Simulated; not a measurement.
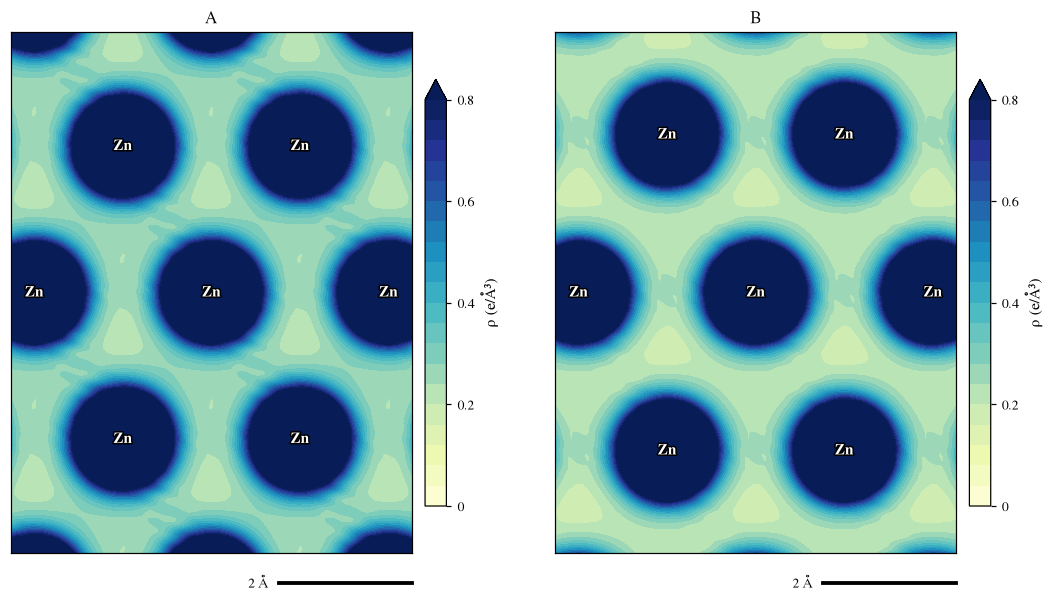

Zn. The valence electron density of two cells that differ in size and shape, on the (001) plane of each (indices in the axes of the calculation cell), at one length scale and on one colour scale; one has 14.5 and the other 15.7 Å³ an atom.

Space group Cmcm.

Method: DFT PBEsol, scalar-relativistic, plane waves, PAW.

The density is the valence pseudo-density of a PAW calculation; it isn't the true density close to the nuclei.

The larger cell:

```yaml
crystal:
  lattice:
    - [2.66480, 0.00000, 0.00000]
    - [-1.33240, 2.37702, 0.00000]
    - [0.00000, 0.00000, 4.94670]
  atoms:
    - { symbol: Zn, position: [0.33333, 0.66667, 0.25000] }
    - { symbol: Zn, position: [0.66667, 0.33333, 0.75000] }
```

The smaller cell: a = 2.665 Å, b = 2.575 Å, c = 4.947 Å, α = 90.00°, β = 90.00°, γ = 121.16°.

Q: Which is the denser cell? Describe the effect of the change.

A: Panel A is the smaller cell, by 7 % in volume. From the larger cell to the smaller, the shortest Zn–Zn contact goes from 2.66 to 2.58 Å, and the density at its midpoint from 0.25 to 0.3 e/Å³; the pressure goes from −7 to −1.2 GPa.

Timing: two timed runs behind this (PBEsol single point; inputs of 2 atoms) took 32 s of wall time each, on one thread of Arm Neoverse V1. Launch command: `dft run input.yaml --threads 1 --pin off --max-ram 2560MiB --backend cpu --events-out ev --progress --plain --runs-dir out`. The hosts were shared, so the times are rough. The program was a development build.
